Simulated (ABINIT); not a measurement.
AlCo: geometry relaxation (part 2 of 2)

AlCo (Pm-3m, 2 atoms in the cell); Kohn-Sham DFT of a periodic cell, PBE, JTH PAW PBE v2.0, spin-polarised (ABINIT 10.8.3); cutoff 707.5 eV, 7×7×7 k-mesh, fermi-dirac of 0.05 eV, collinear spins. The structure derives from a Materials Project entry.

Geometry of the input (Å; fractional positions):
```
2.8194  0.0000  0.0000
0.0000  2.8194  0.0000
0.0000  0.0000  2.8194
Co 0.5000  0.5000  0.5000
Al 0.0000  0.0000  0.0000
```

What the program printed, continued:
```
--- !ResultsGS
iteration_state: {dtset: 1, itime: 2, icycle: 1, }
comment   : Summary of ground state results
lattice_vectors:
- [  5.3100528,   0.0000000,   0.0000000, ]
- [  0.0000000,   5.3100528,   0.0000000, ]
- [  0.0000000,   0.0000000,   5.3100528, ]
lattice_lengths: [   5.31005,    5.31005,    5.31005, ]
lattice_angles: [ 90.000,  90.000,  90.000, ] # degrees, (23, 13, 12)
lattice_volume:   1.4972576E+02
convergence: {deltae:  1.555E-11, res2:  6.805E-10, residm:  1.341E-07, diffor: null, }
etotal    :  -1.48556079E+02
entropy   :   0.00000000E+00
fermie    :   5.00686509E-01
cartesian_stress_tensor: # hartree/bohr^3
- [ -3.01935936E-04,   0.00000000E+00,   0.00000000E+00, ]
- [  0.00000000E+00,  -3.01935936E-04,   0.00000000E+00, ]
- [  0.00000000E+00,   0.00000000E+00,  -3.01935936E-04, ]
pressure_GPa:   8.8833E+00
xred      :
- [  5.0000E-01,   5.0000E-01,   5.0000E-01, Co]
- [  0.0000E+00,   0.0000E+00,   0.0000E+00, Al]
cartesian_forces: # hartree/bohr
- [ -0.00000000E+00,  -0.00000000E+00,  -0.00000000E+00, ]
- [ -0.00000000E+00,  -0.00000000E+00,  -0.00000000E+00, ]
force_length_stats: {min:   0.00000000E+00, max:   0.00000000E+00, mean:   0.00000000E+00, }
...

 Integrated electronic and magnetization densities in atomic spheres:
 ------------------------------------------------------------------------------------------------------------
 Radius=ratsph(iatom), smearing ratsm=  0.0000. Diff(up-dn)=approximate z local magnetic moment.
    Atom    Radius    up_density   dn_density  Total(up+dn)  Diff(up-dn)
    1 Co   2.10903     7.856318     7.856318     15.712636     0.000000
    2 Al   1.90363     0.435501     0.435501      0.871002    -0.000000
 ------------------------------------------------------------------------------------------------------------
  Sum:                 8.291819     8.291819     16.583638     0.000000
 Total magnetization (from the atomic spheres):                0.000000
 Total magnetization (exact up - dn):                          0.000000

---OUTPUT-----------------------------------------------------------------------

 Cartesian coordinates (xcart) [bohr]
  2.65502639859775E+00  2.65502639859775E+00  2.65502639859775E+00
  0.00000000000000E+00  0.00000000000000E+00  0.00000000000000E+00
 Reduced coordinates (xred)
  5.00000000000000E-01  5.00000000000000E-01  5.00000000000000E-01
  0.00000000000000E+00  0.00000000000000E+00  0.00000000000000E+00
 Cartesian forces (fcart) [Ha/bohr]; max,rms= 0.00000E+00 0.00000E+00 (free atoms)
 -0.00000000000000E+00 -0.00000000000000E+00 -0.00000000000000E+00
 -0.00000000000000E+00 -0.00000000000000E+00 -0.00000000000000E+00
 Gradient of E wrt nuclear positions in reduced coordinates (gred)
  0.00000000000000E+00  0.00000000000000E+00  0.00000000000000E+00
  0.00000000000000E+00  0.00000000000000E+00  0.00000000000000E+00
 Scale of Primitive Cell (acell) [bohr]
  5.31005279719550E+00  5.31005279719550E+00  5.31005279719550E+00
 Real space primitive translations (rprimd) [bohr]
  5.31005279719550E+00  0.00000000000000E+00  0.00000000000000E+00
  0.00000000000000E+00  5.31005279719550E+00  0.00000000000000E+00
  0.00000000000000E+00  0.00000000000000E+00  5.31005279719550E+00
 Unitary Cell Volume (ucvol) [Bohr^3]=  1.49725757069418E+02
 Angles (23,13,12)= [degrees]
  9.00000000000000E+01  9.00000000000000E+01  9.00000000000000E+01
 Lengths [Bohr]
  5.31005279719550E+00  5.31005279719550E+00  5.31005279719550E+00
 Stress tensor in cartesian coordinates (strten) [Ha/bohr^3]
 -3.01935935770844E-04  0.00000000000000E+00  0.00000000000000E+00
  0.00000000000000E+00 -3.01935935770846E-04  0.00000000000000E+00
  0.00000000000000E+00  0.00000000000000E+00 -3.01935935770849E-04
 Total energy (etotal) [Ha]= -1.48556079112584E+02

 Difference of energy with previous step (new-old):
           Absolute (Ha)= 4.00128E-04
           Relative     = 2.69345E-06

--- Iteration: ( 3/60) Internal Cycle: (1/1)
--------------------------------------------------------------------------------

---SELF-CONSISTENT-FIELD CONVERGENCE--------------------------------------------

--- !BeginCycle
iteration_state: {dtset: 1, itime: 3, icycle: 1, }
solver: {iscf: 17, nstep: 100, nline: 4, wfoptalg: 10, }
tolerances: {tolvrs: 1.00E-09, }
...

     iter   Etot(hartree)      deltaE(h)  residm     nres2   difmagsph maxmagsph
 ETOT  1  -148.55958656949    -1.486E+02 1.622E-02 4.449E+00 3.731E-06 3.731E-06
 ETOT  2  -148.58923047208    -2.964E-02 1.930E-03 4.353E+01 3.425E-06 3.060E-07
 ETOT  3  -148.55470962847     3.452E-02 2.130E-02 1.684E-01 2.235E-05 2.227E-05
 ETOT  4  -148.55585117556    -1.142E-03 1.530E-03 1.124E-02 1.990E-05 2.433E-06
 ETOT  5  -148.55584399240     7.183E-06 1.920E-05 5.472E-03 1.514E-06 3.077E-06
 ETOT  6  -148.55583557672     8.416E-06 1.329E-06 1.701E-03 5.649E-07 3.642E-06
 ETOT  7  -148.55583407013     1.507E-06 5.982E-07 2.012E-04 2.846E-07 3.357E-06
 ETOT  8  -148.55583392826     1.419E-07 3.413E-07 1.986E-05 1.015E-06 2.343E-06
 ETOT  9  -148.55583392038     7.880E-09 7.701E-08 3.943E-06 5.733E-07 1.769E-06
 ETOT 10  -148.55583391700     3.380E-09 9.546E-08 2.165E-07 3.192E-07 1.450E-06
 ETOT 11  -148.55583391682     1.761E-10 8.905E-09 6.597E-10 3.935E-07 1.057E-06

 At SCF step   11       nres2   =  6.60E-10 < tolvrs=  1.00E-09 =>converged.

 Cartesian components of stress tensor (hartree/bohr^3)
  sigma(1 1)= -3.40379510E-04  sigma(3 2)=  0.00000000E+00
  sigma(2 2)= -3.40379510E-04  sigma(3 1)=  0.00000000E+00
  sigma(3 3)= -3.40379510E-04  sigma(2 1)=  0.00000000E+00

--- !ResultsGS
iteration_state: {dtset: 1, itime: 3, icycle: 1, }
comment   : Summary of ground state results
lattice_vectors:
- [  5.3010000,   0.0000000,   0.0000000, ]
- [  0.0000000,   5.3010000,   0.0000000, ]
- [  0.0000000,   0.0000000,   5.3010000, ]
lattice_lengths: [   5.30100,    5.30100,    5.30100, ]
lattice_angles: [ 90.000,  90.000,  90.000, ] # degrees, (23, 13, 12)
lattice_volume:   1.4896129E+02
convergence: {deltae:  1.761E-10, res2:  6.597E-10, residm:  8.905E-09, diffor: null, }
etotal    :  -1.48555834E+02
entropy   :   0.00000000E+00
fermie    :   5.03792609E-01
cartesian_stress_tensor: # hartree/bohr^3
- [ -3.40379510E-04,   0.00000000E+00,   0.00000000E+00, ]
- [  0.00000000E+00,  -3.40379510E-04,   0.00000000E+00, ]
- [  0.00000000E+00,   0.00000000E+00,  -3.40379510E-04, ]
pressure_GPa:   1.0014E+01
xred      :
- [  5.0000E-01,   5.0000E-01,   5.0000E-01, Co]
- [  0.0000E+00,   0.0000E+00,   0.0000E+00, Al]
cartesian_forces: # hartree/bohr
- [ -0.00000000E+00,  -0.00000000E+00,  -0.00000000E+00, ]
- [ -0.00000000E+00,  -0.00000000E+00,  -0.00000000E+00, ]
force_length_stats: {min:   0.00000000E+00, max:   0.00000000E+00, mean:   0.00000000E+00, }
...

 Integrated electronic and magnetization densities in atomic spheres:
 ------------------------------------------------------------------------------------------------------------
 Radius=ratsph(iatom), smearing ratsm=  0.0000. Diff(up-dn)=approximate z local magnetic moment.
    Atom    Radius    up_density   dn_density  Total(up+dn)  Diff(up-dn)
    1 Co   2.10903     7.862206     7.862205     15.724412     0.000001
    2 Al   1.90363     0.434707     0.434707      0.869415    -0.000000
 ------------------------------------------------------------------------------------------------------------
  Sum:                 8.296914     8.296913     16.593827     0.000001
 Total magnetization (from the atomic spheres):                0.000001
 Total magnetization (exact up - dn):                          0.000001

---OUTPUT-----------------------------------------------------------------------

 Cartesian coordinates (xcart) [bohr]
  2.65050000751418E+00  2.65050000751418E+00  2.65050000751418E+00
  0.00000000000000E+00  0.00000000000000E+00  0.00000000000000E+00
 Reduced coordinates (xred)
  5.00000000000000E-01  5.00000000000000E-01  5.00000000000000E-01
  0.00000000000000E+00  0.00000000000000E+00  0.00000000000000E+00
 Cartesian forces (fcart) [Ha/bohr]; max,rms= 0.00000E+00 0.00000E+00 (free atoms)
 -0.00000000000000E+00 -0.00000000000000E+00 -0.00000000000000E+00
 -0.00000000000000E+00 -0.00000000000000E+00 -0.00000000000000E+00
 Gradient of E wrt nuclear positions in reduced coordinates (gred)
  0.00000000000000E+00  0.00000000000000E+00  0.00000000000000E+00
  0.00000000000000E+00  0.00000000000000E+00  0.00000000000000E+00
 Scale of Primitive Cell (acell) [bohr]
  5.30100001502836E+00  5.30100001502836E+00  5.30100001502836E+00
 Real space primitive translations (rprimd) [bohr]
  5.30100001502836E+00  0.00000000000000E+00  0.00000000000000E+00
  0.00000000000000E+00  5.30100001502836E+00  0.00000000000000E+00
  0.00000000000000E+00  0.00000000000000E+00  5.30100001502836E+00
 Unitary Cell Volume (ucvol) [Bohr^3]=  1.48961287167918E+02
 Angles (23,13,12)= [degrees]
  9.00000000000000E+01  9.00000000000000E+01  9.00000000000000E+01
 Lengths [Bohr]
  5.30100001502836E+00  5.30100001502836E+00  5.30100001502836E+00
 Stress tensor in cartesian coordinates (strten) [Ha/bohr^3]
 -3.40379510290862E-04  0.00000000000000E+00  0.00000000000000E+00
  0.00000000000000E+00 -3.40379510290863E-04  0.00000000000000E+00
  0.00000000000000E+00  0.00000000000000E+00 -3.40379510290869E-04
 Total energy (etotal) [Ha]= -1.48555833916820E+02

 Difference of energy with previous step (new-old):
           Absolute (Ha)= 2.45196E-04
           Relative     = 1.65053E-06

 At Broyd/MD step   3, gradients are converged :
  max grad (force/stress) = 4.8641E-05 < tolmxf= 1.0000E-04 ha/bohr (free atoms)

================================================================================

 ----iterations are completed or convergence reached----

 Mean square residual over all n,k,spin=   40.658E-12; max=  89.045E-10
 reduced coordinates (array xred) for    2 atoms
       0.500000000000      0.500000000000      0.500000000000
       0.000000000000      0.000000000000      0.000000000000
 rms dE/dt=  0.0000E+00; max dE/dt=  0.0000E+00; dE/dt below (all hartree)
    1       0.000000000000      0.000000000000      0.000000000000
    2       0.000000000000      0.000000000000      0.000000000000

 cartesian coordinates (angstrom) at end:
    1      1.40258420052320     1.40258420052320     1.40258420052321
    2      0.00000000000000     0.00000000000000     0.00000000000000

 cartesian forces (hartree/bohr) at end:
    1     -0.00000000000000    -0.00000000000000    -0.00000000000000
    2     -0.00000000000000    -0.00000000000000    -0.00000000000000
 frms,max,avg= 0.0000000E+00 0.0000000E+00   0.000E+00  0.000E+00  0.000E+00 h/b

 cartesian forces (eV/Angstrom) at end:
    1     -0.00000000000000    -0.00000000000000    -0.00000000000000
    2     -0.00000000000000    -0.00000000000000    -0.00000000000000
 frms,max,avg= 0.0000000E+00 0.0000000E+00   0.000E+00  0.000E+00  0.000E+00 e/A
 length scales=  5.301000015028  5.301000015028  5.301000015028 bohr
              =  2.805168401046  2.805168401046  2.805168401046 angstroms
 Fermi (or HOMO) energy (hartree) =   0.50379   Average Vxc (hartree)=  -0.43992
 Magnetization (Bohr magneton)=  5.19008706E-07
 Total spin up =  1.00000003E+01   Total spin down =  9.99999974E+00
 Eigenvalues (hartree) for nkpt=  20  k points, SPIN UP:
 kpt#   1, nband= 15, wtk=  0.00292, kpt=  0.0000  0.0000  0.0000 (reduced coord)
  -2.97999   -1.63083   -1.63083   -1.63083    0.08539    0.38809    0.38809    0.47233
   0.47233    0.47233    0.73293    0.73293    0.73293    0.83385    0.83385
      occupation numbers for kpt#   1
   1.00000    1.00000    1.00000    1.00000    1.00000    1.00000    1.00000    1.00000
   1.00000    1.00000    0.00000    0.00000    0.00000    0.00000    0.00000
 prteigrs : prtvol=0 or 1, do not print more k-points.

 Eigenvalues (hartree) for nkpt=  20  k points, SPIN DOWN:
 kpt#   1, nband= 15, wtk=  0.00292, kpt=  0.0000  0.0000  0.0000 (reduced coord)
  -2.97999   -1.63083   -1.63083   -1.63083    0.08539    0.38809    0.38809    0.47233
   0.47233    0.47233    0.73293    0.73293    0.73293    0.83385    0.83385
      occupation numbers for kpt#   1
   1.00000    1.00000    1.00000    1.00000    1.00000    1.00000    1.00000    1.00000
   1.00000    1.00000    0.00000    0.00000    0.00000    0.00000    0.00000
 prteigrs : prtvol=0 or 1, do not print more k-points.

 Fermi (or HOMO) energy (eV) =  13.70890   Average Vxc (eV)= -11.97080
 Eigenvalues (   eV  ) for nkpt=  20  k points, SPIN UP:
 kpt#   1, nband= 15, wtk=  0.00292, kpt=  0.0000  0.0000  0.0000 (reduced coord)
 -81.08961  -44.37705  -44.37705  -44.37705    2.32362   10.56041   10.56041   12.85273
  12.85273   12.85273   19.94415   19.94415   19.94415   22.69010   22.69010
 prteigrs : prtvol=0 or 1, do not print more k-points.

 Eigenvalues (   eV  ) for nkpt=  20  k points, SPIN DOWN:
 kpt#   1, nband= 15, wtk=  0.00292, kpt=  0.0000  0.0000  0.0000 (reduced coord)
 -81.08961  -44.37705  -44.37705  -44.37705    2.32362   10.56041   10.56041   12.85273
  12.85273   12.85273   19.94415   19.94415   19.94415   22.69010   22.69010
 prteigrs : prtvol=0 or 1, do not print more k-points.

--- !EnergyTerms
iteration_state     : {dtset: 1, itime: 3, icycle: 1, }
comment             : Components of total free energy in Hartree
kinetic             :  1.29895411884148E+01
hartree             :  4.79443167105903E+01
xc                  : -4.33885761221123E+00
Ewald energy        : -8.74657720429319E+01
psp_core            :  1.53978250050594E+00
local_psp           : -1.45427726474114E+02
PAW spherical_terms :  2.62030031404148E+01
internal            : -1.48555712589331E+02
'-kT*entropy'       : -1.31851633946007E-04
total_energy        : -1.48555844440965E+02
total_energy_eV     : -4.04241046218097E+03
...

--- !EnergyTermsDC
iteration_state     : {dtset: 1, itime: 3, icycle: 1, }
comment             : '"Double-counting" decomposition of free energy'
band_energy         : -1.10715611721310E+01
Ewald energy        : -8.74657720429319E+01
psp_core            :  1.53978250050594E+00
xc_dc               : -4.69218244996281E+01
PAW spherical_terms : -4.63632685100104E+00
internal            : -1.48555702065186E+02
'-kT*entropy'       : -1.31851633946007E-04
total_energy_dc     : -1.48555833916820E+02
total_energy_dc_eV  : -4.04241017580440E+03
...

--- !EnergyTermsWithPAWCore
iteration_state     : {dtset: 1, itime: 3, icycle: 1, }
comment             : 'Components of total free energy, including PAW core contributions'
Total energy        : -1.63631429913002E+03
Total energy DC     : -1.63631428860588E+03
Total energy (eV)   : -4.45263804134488E+04
Total energy DC (eV): -4.45263801270722E+04
...

 Cartesian components of stress tensor (hartree/bohr^3)
  sigma(1 1)= -3.40379510E-04  sigma(3 2)=  0.00000000E+00
  sigma(2 2)= -3.40379510E-04  sigma(3 1)=  0.00000000E+00
  sigma(3 3)= -3.40379510E-04  sigma(2 1)=  0.00000000E+00

-Cartesian components of stress tensor (GPa)         [Pressure=  1.0014E+01 GPa]
- sigma(1 1)= -1.00143109E+01  sigma(3 2)=  0.00000000E+00
- sigma(2 2)= -1.00143109E+01  sigma(3 1)=  0.00000000E+00
- sigma(3 3)= -1.00143109E+01  sigma(2 1)=  0.00000000E+00

== END DATASET(S) ==============================================================
================================================================================

 -outvars: echo values of variables after computation  --------
            acell      5.3010000150E+00  5.3010000150E+00  5.3010000150E+00 Bohr
           etotal     -1.4855583392E+02
            fcart     -0.0000000000E+00 -0.0000000000E+00 -0.0000000000E+00
                      -0.0000000000E+00 -0.0000000000E+00 -0.0000000000E+00
           strten     -3.4037951029E-04 -3.4037951029E-04 -3.4037951029E-04
                       0.0000000000E+00  0.0000000000E+00  0.0000000000E+00
           xangst      1.4025842005E+00  1.4025842005E+00  1.4025842005E+00
                       0.0000000000E+00  0.0000000000E+00  0.0000000000E+00
             xred      5.0000000000E-01  5.0000000000E-01  5.0000000000E-01
                       0.0000000000E+00  0.0000000000E+00  0.0000000000E+00
 Calculation completed.
```

Trajectory as extended XYZ (Å, eV, eV/Å), 3 frames, from step=0 to step=2:
```
2
Lattice="2.8194 0.0000 0.0000 0.0000 2.8194 0.0000 0.0000 0.0000 2.8194" Properties=species:S:1:pos:R:3:forces:R:3 step=0 energy=-4042.42774
Co    1.4097    1.4097    1.4097    0.0000   0.0000   0.0000
Al    0.0000    0.0000    0.0000    0.0000   0.0000   0.0000
2
Lattice="2.8100 0.0000 0.0000 0.0000 2.8100 0.0000 0.0000 0.0000 2.8100" Properties=species:S:1:pos:R:3:forces:R:3 step=1 energy=-4042.41685
Co    1.4050    1.4050    1.4050    0.0000   0.0000   0.0000
Al    0.0000    0.0000    0.0000    0.0000   0.0000   0.0000
2
Lattice="2.8052 0.0000 0.0000 0.0000 2.8052 0.0000 0.0000 0.0000 2.8052" Properties=species:S:1:pos:R:3:forces:R:3 step=2 energy=-4042.41018
Co    1.4026    1.4026    1.4026    0.0000   0.0000   0.0000
Al    0.0000    0.0000    0.0000    0.0000   0.0000   0.0000
```

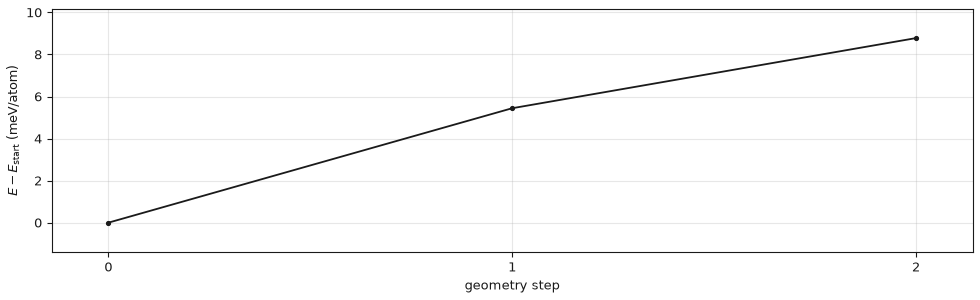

**Figure 1.** Progress of the relaxation, step by step (steps are counted from 0).

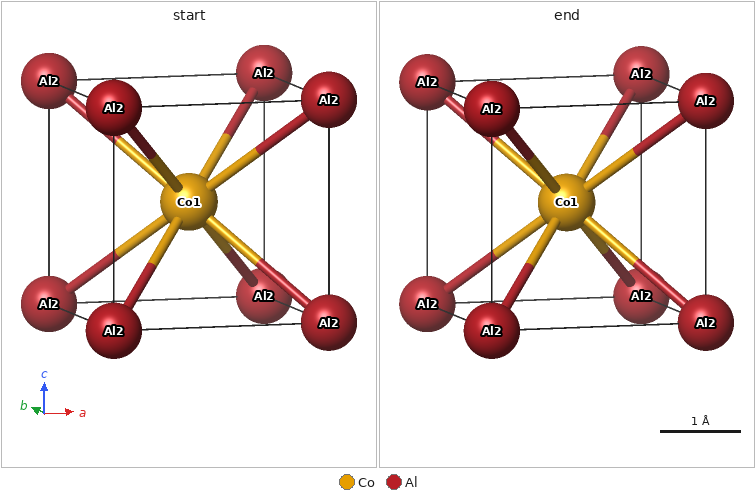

**Figure 2.** Before (left) and after (right) the relaxation, at one scale (ball-and-stick view of the cell of the calculation, seen slightly off an axis). The energy rises by 8.8 meV per atom in 2 geometry steps. All forces vanish by symmetry, so only the cell relaxes. No atom moves by more than 0.005 Å relative to the cell. Cell: a = b = c 2.819 → 2.805 Å (−0.5 %). Volume −1.5 %. Distances before and after: Co1–Al2 2.442 → 2.429 Å. The space group stays Pm-3m (No. 221). (Atoms are counted from 1 in the order of the input.)

Summary:

```csv
quantity,value
outcome,converged
space group (tolerance 0.01 Å),Pm-3m (221)
electrons treated,20
free energy,−4042.4102 eV
Fermi energy,13.709 eV
gap on the k-point mesh,none (metallic)
net moment of the cell,0.00 μB
pressure,10.01 GPa
final volume,22.07 Å³
largest force (length of the vector) at the end,under 0.001 eV/Å
final cell,"a = 2.805 Å, b = 2.805 Å, c = 2.805 Å, α = 90.00°, β = 90.00°, γ = 90.00°"
```

The cell is under a pressure of 10.0 GPa at this level, so it is not at its volume of zero pressure.

Hardware used: one thread of Arm Neoverse V1. The host was shared with other jobs.
